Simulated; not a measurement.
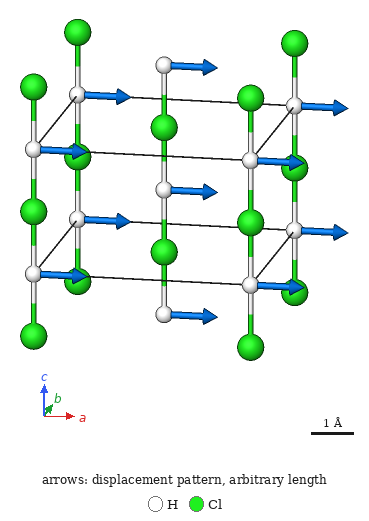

Normal modes of a crystal of HCl at 0.98 times its rest volume, space group I4/mmm (No. 139), at the zone centre. The optical levels lie at 1973i, 912i (×2) cm⁻¹. One mode is drawn. Displacements are drawn as blue arrows; their common scale and sign are arbitrary. Style: ball-and-stick. Shown: the conventional cell (2 times the calculation's cell), slightly off an axis. Lengths and directions refer to the drawn axes.

Level of theory: DFT PBEsol, scalar-relativistic, plane waves, PAW. Set-up: plane-wave cutoff 420 eV; k-point mesh 8 × 8 × 8; occupations fixed; no spin polarisation.

Frequencies are those without the non-analytic (LO–TO) term.

Question: To which level does it belong?

Answer: The level at 912i cm⁻¹. This is the E_u mode (doubly degenerate; one member of the set is drawn), the highest optical level, infrared-active by symmetry. The Cl atoms hardly move; the H sublattice moves as a whole against them, along a; the Cl–H bond lengths don't change to first order, so for these it is a bending, tilting or sliding motion; the kinetic energy is shared as H 97 %, Cl 3 %. The frequency is imaginary, so the structure is unstable against this distortion. Freezing in the drawn pattern lowers the space group from I4/mmm to Imm2 (No. 44).

Time and hardware: the PBEsol phonon run behind this took 4.7 min of wall time on one thread of Arm Neoverse V2, with a peak memory of 2.4 GiB. Launch command: `dft run input.yaml --threads 1 --pin off --max-ram 3072MiB --backend cpu --events-out ev --progress --plain --runs-dir out`. The host was shared, and the program was a development build.
